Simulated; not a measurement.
**SnSe: a changed input and its effect**

System: SnSe (I4/mmm, 2 atoms in the cell).
Method of run 1: DFT PBEsol, scalar-relativistic, plane waves, PAW, no spin polarisation.

The structure derives from an entry of the Crystallography Open Database. Text and figures count atoms from 1; the logs count them from 0 in places.

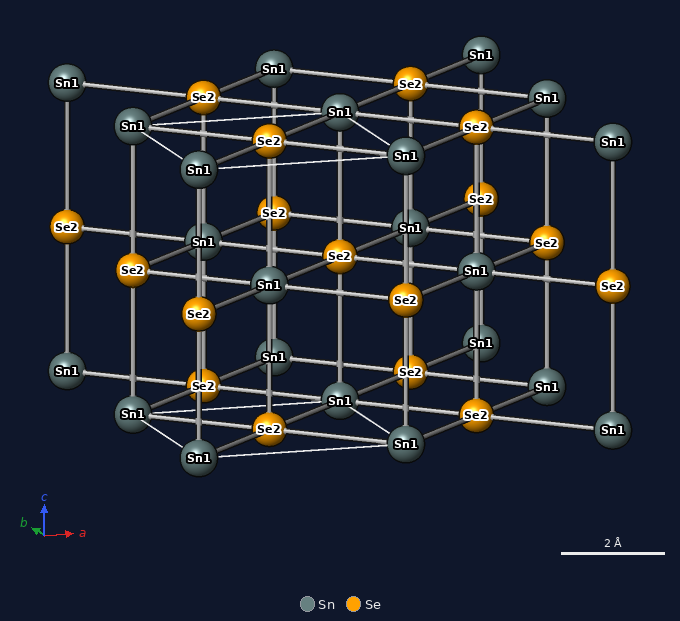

Figure 1. The structure as given in the input (ball-and-stick view of the cell 2 times as large as that of the calculation, set on its symmetry axes, repeated 2 × 2 × 1, seen slightly off an axis; atoms are numbered from 1 in the order of the input). Near neighbours in the crystal (not all of them lie inside the picture): Sn has 6 Se at 2.89 to 3.01 Å; Se has 6 Sn at 2.89 to 3.01 Å.

### Input, run 1
```yaml
crystal:
  lattice:
    - [0.0, 3.01, 2.8896]
    - [3.01, 0.0, 2.8896]
    - [3.01, 3.01, 0.0]
  atoms:
    - { symbol: Sn, position: [0.0, 0.0, 0.0] }
    - { symbol: Se, position: [0.5, 0.5, 0.5] }
basis:
  ecutwfc: 420
kpoints:
  mp_grid: { grid: [8, 8, 8] }
hamiltonian:
  xc: pbesol
scf:
  occupations: { method: gaussian, width: 0.05 }
output:
  forces: true
  stress: true
  eigenvalues: true
```

Hardware: 1 thread of an Arm (aarch64) CPU, shared host.

### Output, shortened to warnings, some set-up lines, iterations and results (run 1)
```
Basis set: ecut = 420 eV, 1009 PW (Γ), exchange–correlation on 60×60×60 points (8 copies of the dense FFT grid, shifted against one another)
Symmetry: 16 space group operations
k-points: 59 of 512
Initial density: superposition of atomic densities (neutral atoms: chi_scale 0, normalization atom), corrected by the library's trained network
[...]
SCF iter   1: F=—  HF=-11374.840072 eV  |F-HF|=—  |Δ(HF+E_count)|=         —  Δρ=2.73e-3  dr2=5.67e-3  ethr=1.77e-3  ⟨swp⟩=5.9  Hψ=5480  notcnv=0
SCF iter   2: F=—  HF=-11374.836814 eV  |F-HF|=—  |Δ(HF+E_count)|=   3.26e-3  Δρ=1.02e-3  dr2=4.95e-4  ethr=1.89e-5  ⟨swp⟩=2.0  Hψ=2115  notcnv=0
SCF iter   3: F=—  HF=-11374.836662 eV  |F-HF|=—  |Δ(HF+E_count)|=   1.52e-4  Δρ=3.32e-4  dr2=5.18e-5  ethr=1.65e-6  ⟨swp⟩=2.1  Hψ=1784  notcnv=0
SCF iter   4: F=—  HF=-11374.836663 eV  |F-HF|=—  |Δ(HF+E_count)|=   1.18e-6  Δρ=1.55e-4  dr2=9.66e-6  ethr=1.73e-7  ⟨swp⟩=2.2  Hψ=1827  notcnv=0
SCF iter   5: F=—  HF=-11374.836666 eV  |F-HF|=—  |Δ(HF+E_count)|=   2.87e-6  Δρ=3.39e-5  dr2=6.82e-7  ethr=3.22e-8  ⟨swp⟩=2.2  Hψ=1844  notcnv=0
SCF iter   6: F=-11374.836665 eV  HF=-11374.836665 eV  |F-HF|=2.55e-8  |Δ(HF+E_count)|=   1.97e-7  Δρ=3.99e-6  dr2=8.17e-9  ethr=3.33e-10  ⟨swp⟩=6.0  Hψ=5309  notcnv=0
SCF 1 converged in 6 iterations: F = -11374.836665 eV  dr2 = 8.17e-9
SCF converged after 6 iterations
Free energy (F): -11374.836665 eV
Harris-Foulkes:  -11374.836665 eV  (|F-HF|=2.55e-8)
Internal energy: -11374.836665 eV  (E = F + TS)
E sigma→0 (E₀):  -11374.836665 eV
Fermi energy:    9.789735 eV
--- Per-component energies (eV) ---
  E_band       = -464.878041
  E_kinetic    = 304.403854
  E_local      = -3264.009272  (includes V_loc(G=0)·N_el)
  E_nonlocal   = -623.554130
  E_hartree    = 1722.805923
  E_xc         = -483.736540
  E_vxc        = -196.112431  (∫ρ·V_xc dr)
  E_paw        = -5929.432401  (= ΣΔE_a)
  E_vpaw       = -131.222288  (= ΣTr[D̂ρ^β])
  E_aug_tail   = -0.000602  (compensation charges beyond the density's cutoff)
  E_ewald      = -3102.606787
  E_core_change = 1.293290  (= ΣΔE_core)
  E_smearing   = -0.000000  (= −TS)
  E_closure    = 0.000000  (closes the sum)
  Σ components = -11374.836665   (vs F -11374.836665, Δ=0.00e0)
--- Forces (eV/Å), atoms counted from 1 ---
  atom   1  Sn    -0.00000000     0.00000000    -0.00000000
  atom   2  Se     0.00000000     0.00000000     0.00000000
  max |Σ_I F_I| component: 1.10e-29 eV/Å
--- Stress (GPa, compression-positive) ---
       -1.540852       0.000000       0.000000
        0.000000      -1.540852       0.000000
        0.000000       0.000000       4.439567
  P = ⅓ Tr σ = 0.4526 GPa (4.526 kbar)
```

For run 2 the input was changed thus:
```diff
-    - [0.0, 3.01, 2.8896]
-    - [3.01, 0.0, 2.8896]
+    - [0.0, 3.01, 3.0702]
+    - [3.01, 0.0, 3.0702]
```

What does this change do to the results?

With the same functional and potentials, run 2 lies 3.6 meV per atom higher. The gap on the mesh goes from 0.74 to 0.57 eV. The pressure goes from 0.45 to −2.79 GPa. The volume per atom goes from 26.18 to 27.82 Å³. The number of SCF iterations is the same. The plane waves at Γ go from 1009 to 1075.

### Output, shortened to warnings, some set-up lines, iterations and results (run 2)
```
Basis set: ecut = 420 eV, 1075 PW (Γ), exchange–correlation on 60×60×60 points (8 copies of the dense FFT grid, shifted against one another)
Symmetry: 16 space group operations
k-points: 59 of 512
Initial density: superposition of atomic densities (neutral atoms: chi_scale 0, normalization atom), corrected by the library's trained network
[...]
SCF iter   1: F=—  HF=-11374.832790 eV  |F-HF|=—  |Δ(HF+E_count)|=         —  Δρ=2.64e-3  dr2=6.17e-3  ethr=1.77e-3  ⟨swp⟩=6.0  Hψ=5438  notcnv=0
SCF iter   2: F=—  HF=-11374.829609 eV  |F-HF|=—  |Δ(HF+E_count)|=   3.18e-3  Δρ=1.09e-3  dr2=7.38e-4  ethr=2.06e-5  ⟨swp⟩=2.0  Hψ=2123  notcnv=0
SCF iter   3: F=—  HF=-11374.829374 eV  |F-HF|=—  |Δ(HF+E_count)|=   2.35e-4  Δρ=3.31e-4  dr2=5.79e-5  ethr=2.46e-6  ⟨swp⟩=2.1  Hψ=1732  notcnv=0
SCF iter   4: F=—  HF=-11374.829375 eV  |F-HF|=—  |Δ(HF+E_count)|=   7.23e-7  Δρ=1.38e-4  dr2=6.36e-6  ethr=1.93e-7  ⟨swp⟩=2.0  Hψ=1998  notcnv=0
SCF iter   5: F=—  HF=-11374.829379 eV  |F-HF|=—  |Δ(HF+E_count)|=   3.86e-6  Δρ=3.14e-5  dr2=3.50e-7  ethr=2.12e-8  ⟨swp⟩=2.0  Hψ=1988  notcnv=0
SCF iter   6: F=-11374.829378 eV  HF=-11374.829378 eV  |F-HF|=7.82e-8  |Δ(HF+E_count)|=   2.62e-7  Δρ=6.10e-6  dr2=1.80e-8  ethr=3.33e-10  ⟨swp⟩=5.7  Hψ=5201  notcnv=0
SCF 1 converged in 6 iterations: F = -11374.829378 eV  dr2 = 1.80e-8
SCF converged after 6 iterations
Free energy (F): -11374.829378 eV
Harris-Foulkes:  -11374.829378 eV  (|F-HF|=7.82e-8)
Internal energy: -11374.829378 eV  (E = F + TS)
E sigma→0 (E₀):  -11374.829378 eV
Fermi energy:    8.858777 eV
--- Per-component energies (eV) ---
  E_band       = -488.056781
  E_kinetic    = 302.669940
  E_local      = -3361.184396  (includes V_loc(G=0)·N_el)
  E_nonlocal   = -623.636273
  E_hartree    = 1760.061414
  E_xc         = -482.891514
  E_vxc        = -194.982364  (∫ρ·V_xc dr)
  E_paw        = -5929.304717  (= ΣΔE_a)
  E_vpaw       = -131.056325  (= ΣTr[D̂ρ^β])
  E_aug_tail   = -0.000572  (compensation charges beyond the density's cutoff)
  E_ewald      = -3041.836550
  E_core_change = 1.293290  (= ΣΔE_core)
  E_smearing   = -0.000000  (= −TS)
  E_closure    = -0.000000  (closes the sum)
  Σ components = -11374.829378   (vs F -11374.829378, Δ=0.00e0)
--- Forces (eV/Å), atoms counted from 1 ---
  atom   1  Sn    -0.00000000    -0.00000000    -0.00000000
  atom   2  Se     0.00000000     0.00000000    -0.00000000
  max |Σ_I F_I| component: 1.10e-29 eV/Å
--- Stress (GPa, compression-positive) ---
       -2.128844       0.000000       0.000000
        0.000000      -2.128844      -0.000000
        0.000000      -0.000000      -4.101445
  P = ⅓ Tr σ = -2.7864 GPa (-27.864 kbar)
```

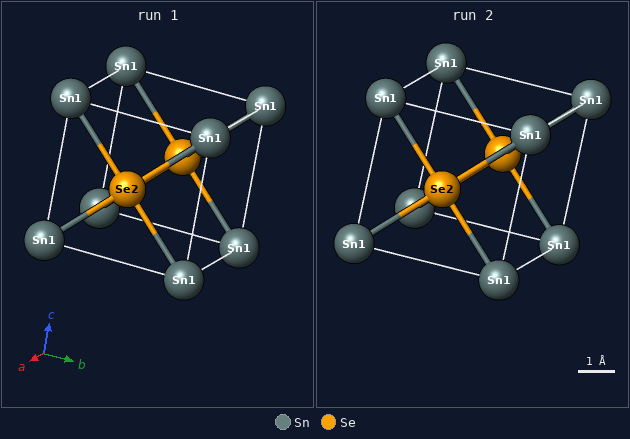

Figure 2. The two input geometries at one scale (ball-and-stick view of the reduced cell, seen slightly off an axis). No atom moves by more than 0.005 Å relative to the cell. The volume changes by +6.2 %, with a = b = c 4.173 → 4.300 Å (+3.0 %), α 92.3° → 88.9°, β 118.7° → 120.7°, γ 118.7° → 120.7°. Among the contacts that change: Sn1–Se2 2.890 → 3.070 Å.

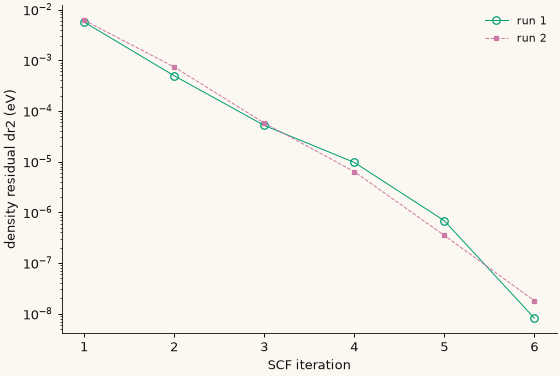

Figure 3. Convergence of the two runs: density residual dr2 against the SCF iteration. Run 1 takes 6 iterations in all, and run 2 takes 6.

### The two runs side by side

| quantity | run 1 | run 2 |
| --- | --- | --- |
| outcome | converged | converged |
| free energy per atom (eV) | −5687.4183 | −5687.4147 |
| gap on the mesh (eV) | 0.74 | 0.57 |
| pressure (GPa) | 0.45 | −2.79 |
| volume per atom (Å³) | 26.18 | 27.82 |
| largest force (eV/Å) | 0.000 | 0.000 |
| SCF iterations | 6 | 6 |
| irreducible k-points | 59 | 59 |
| plane waves at Γ | 1009 | 1075 |
| wall time (shared host) | 2.9 s | 3 s |
